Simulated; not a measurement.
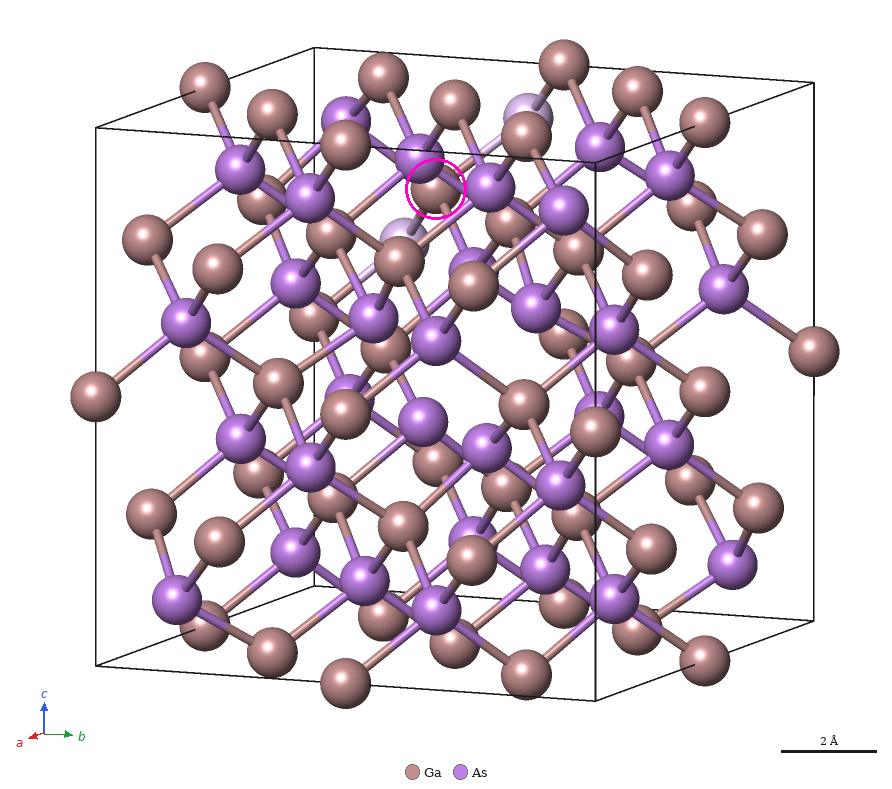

A ball-and-stick rendering, viewed slightly off an axis. The frame is the drawn cell (a repeat of the simulation cell); atoms at its boundary are shown with their periodic copies. The neighbours of the ringed atom that lie outside the box are added in fainter colours.

The composition is Ga15As16.

> How do the bonded atoms link up through the crystal?

The bonds build a three-dimensional framework.

> Look at the ringed atom: what is it and what does it bond to?

It is a gallium atom, bonded to four As in a tetrahedral arrangement at about 2.5 Å.

Starting structure: a structure listed in the Materials Project, repeated into a supercell with a point defect put in. The atoms were relaxed in a fixed cell with DFT PBE, scalar-relativistic, plane waves, PAW.

The PBE relaxation behind this (31 atoms in its input) took 10 min of wall time on 8 threads of Arm Neoverse N1, with a peak memory of 7.5 GiB. The host was shared with other jobs. The program was a development build.
